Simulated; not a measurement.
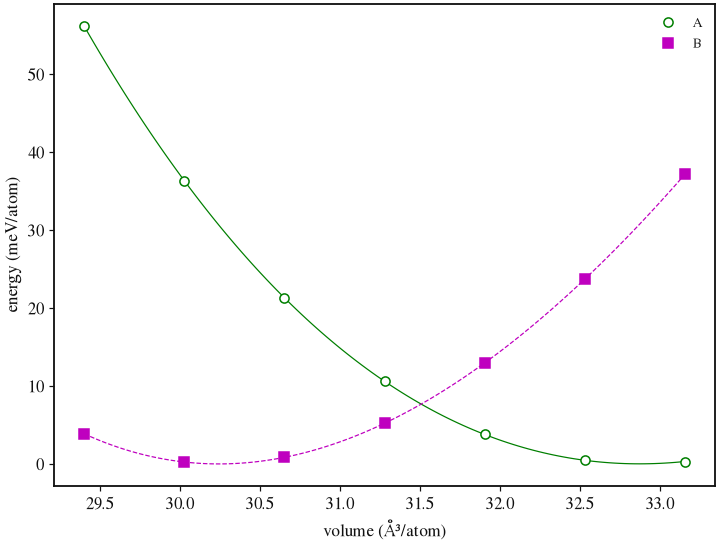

The figure compares two calculations of the energy against volume, each curve from its own zero. The first is for SnTe, space group Fm-3m (No. 225).

The cell holds 2 atoms.

Method: plane-wave DFT, no spin polarisation; energies at scaled volumes of the given cell, shape and fractions fixed, counted from the fit's minimum, third-order Birch-Murnaghan fit. Level: PBE.

- k mesh: 7×7×7
- occupations: Fermi–Dirac
- smearing width: 0.05 eV
- potentials: built-in PAW
- wave cutoff: 420 eV
- density cutoff: 1680 eV

In the second, the level changes from PBE to LDA.

Which of A and B is the second calculation, and what did the change do?

Answer. B. The equilibrium volume falls from 32.87 to 30.25 Å³/atom (−8.0 %) and the bulk modulus rises from 40.2 to 50.2 GPa (+25 %). As usual, the local density approximation binds more tightly than this gradient-corrected functional.

V0 and the bulk modulus come from third-order Birch–Murnaghan fits.

Run times: 16 timed runs behind this (inputs of 2 atoms) needed 0.94 to 9.8 s of wall time each (median 1.4 s), on 2 threads of Arm Neoverse V1. For example: LDA single point (7 runs), 0.94 to 1.6 s each; PBE equation of state, 9.8 s. Each time covers all that its run computed. The hosts were shared, and the program was a development build.
